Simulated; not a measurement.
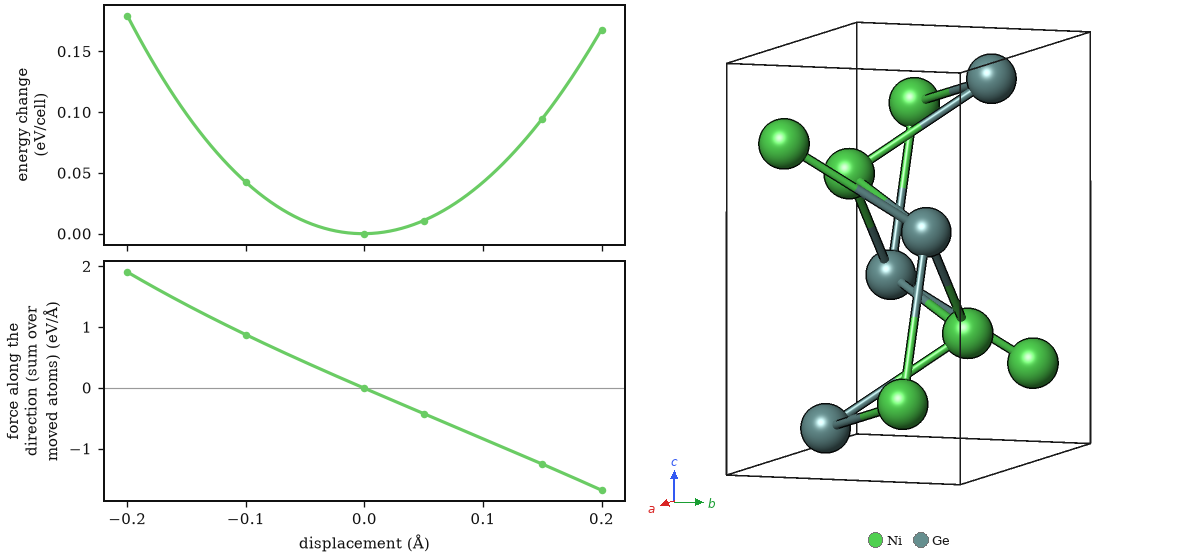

The figure shows the energy change and force along the direction (sum over moved atoms) against displacement for NiGe, space group Pnma (No. 62). The cell is drawn beside the plot.

Structure:
```
CELL_PARAMETERS angstrom
5.31079 0.00000 0.00000
0.00000 3.44002 0.00000
0.00000 0.00000 5.73926
ATOMIC_POSITIONS crystal
Ni 0.99299 0.75000 0.18887
Ni 0.00701 0.25000 0.81113
Ni 0.50701 0.25000 0.68887
Ni 0.49299 0.75000 0.31113
Ge 0.81164 0.75000 0.58840
Ge 0.18836 0.25000 0.41160
Ge 0.68836 0.25000 0.08840
Ge 0.31164 0.75000 0.91160
```

Calculation: one atom of a crystal moved along a line, all else fixed, by plane-wave density functional theory with PAW datasets, free energies less that of the undisturbed cell; scalar-relativistic. Level: PBEsol, no spin polarisation.

- wave cutoff: 420 eV
- k mesh: 8×12×8
- occupations: Gaussian
- smearing width: 0.15 eV
- k shift: (0, 0, 0) (mesh steps)
- start: relaxed
- moved atom: 5
- direction: (0.7077, −0.6085, −0.3589) (Cartesian unit vector)

Q: Does the undistorted structure sit at the bottom of the curve?

A: Yes: the energy rises on both sides of the starting structure, which is therefore a minimum along this path.

Q: What does the force along the direction (sum over moved atoms) do across the range?

A: It falls from 1.90 eV/Å at displacement −0.20 Å to −1.68 eV/Å at 0.20 Å, and changes sign near 0.00 Å.

Caveats: no spin polarisation, a magnetic state may lie lower.

Timing: 6 of the runs behind this (PBEsol single point; inputs of 8 atoms) took 46 to 78 s of wall time each (median 48 s), on 2 threads of AMD EPYC 9R45 (Zen 5) or Intel Xeon Platinum 8259CL (Skylake/Cascade Lake). Launch command: `dft run input.yaml --threads 2 --pin off --max-ram 5120MiB --backend cpu --events-out ev --progress --plain --runs-dir out`. The hosts were shared with other jobs. The program was a development build.
